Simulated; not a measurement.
The input:

```
crystal:
  lattice:
    - [2.9980981541, 0.0, 0.0]
    - [0.0, 8.5603034253, 0.0]
    - [0.0, 0.0, 26.7154296779]
  atoms:
    - { symbol: Ge, position: [0.5, 0.9154305215, 0.2807366413] }
    - { symbol: Ge, position: [0.5, 0.6215626341, 0.2940370769] }
    - { symbol: Ge, position: [0.0, 0.2586702232, 0.3348312205] }
    - { symbol: Pt, position: [0.0, 0.5369931557, 0.3672736693] }
    - { symbol: Pt, position: [0.5, 0.0369931557, 0.3672736693] }
    - { symbol: Ge, position: [0.0, 0.8153160881, 0.3997161181] }
    - { symbol: Ge, position: [0.5, 0.4524236772, 0.4405102616] }
    - { symbol: Ge, position: [0.5, 0.1585557898, 0.4538106972] }
    - { symbol: Ge, position: [0.0, 0.7956633789, 0.4946048408] }
    - { symbol: Pt, position: [0.0, 0.0739863113, 0.5270472896] }
    - { symbol: Pt, position: [0.5, 0.5739863113, 0.5270472896] }
    - { symbol: Ge, position: [0.0, 0.3523092438, 0.5594897384] }
    - { symbol: Ge, position: [0.5, 0.9894168328, 0.6002838819] }
    - { symbol: Ge, position: [0.5, 0.6955489455, 0.6135843175] }
    - { symbol: Ge, position: [0.0, 0.3326565345, 0.654378461] }
    - { symbol: Pt, position: [0.0, 0.610979467, 0.6868209098] }
    - { symbol: Pt, position: [0.5, 0.110979467, 0.6868209098] }
    - { symbol: Ge, position: [0.0, 0.8893023994, 0.7192633587] }
basis:
  ecutwfc: 420
kpoints:
  mp_grid: { grid: [12, 4, 1] }
hamiltonian:
  xc: pbe
scf:
  occupations: { method: gaussian, width: 0.1 }
output:
  forces: true
  eigenvalues: true
relax:
  adjacent_minimum: "off"
  f_tol: 0.02
  max_steps: 60
efield:
  axis: 3
  dipole_correction: true
  ramp_width: 0.04
```

Launched with:
```bash
dft run input.yaml --threads 2 --pin off --max-ram 5120MiB --backend cpu --events-out ev --progress --plain --runs-dir out
```

What does the potential across the slab give for the work function?

The work function is 4.53 eV at the right face and 4.35 eV at the left. The vacuum levels differ by 0.18 eV, so the slab carries a dipole along its normal. The outermost atoms are 11.8 Å apart, which leaves 14.9 Å of vacuum in a cell 26.7 Å high.

Spin-orbit coupling is left out, which matters for Pt.

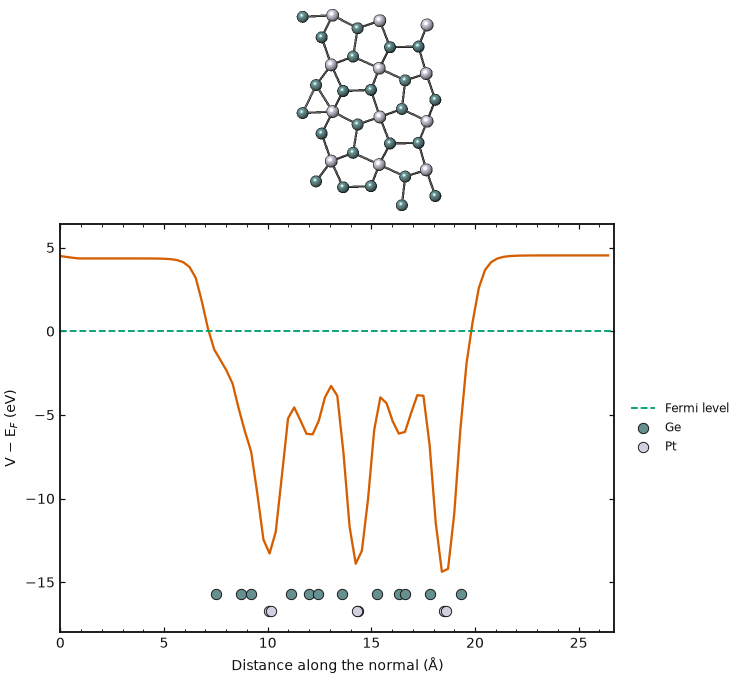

Plane-averaged electrostatic potential energy of an electron across the slab; circles at the bottom mark the heights of the atoms (positions after relaxation). The structure is drawn too.

Run time: the PBE relaxation behind this (18 atoms in its input) took 8.6 min of wall time on 2 threads of AMD EPYC 9R45 (Zen 5), with a peak memory of 2.7 GiB. The host was shared, so the time is rough. The program was a development build.
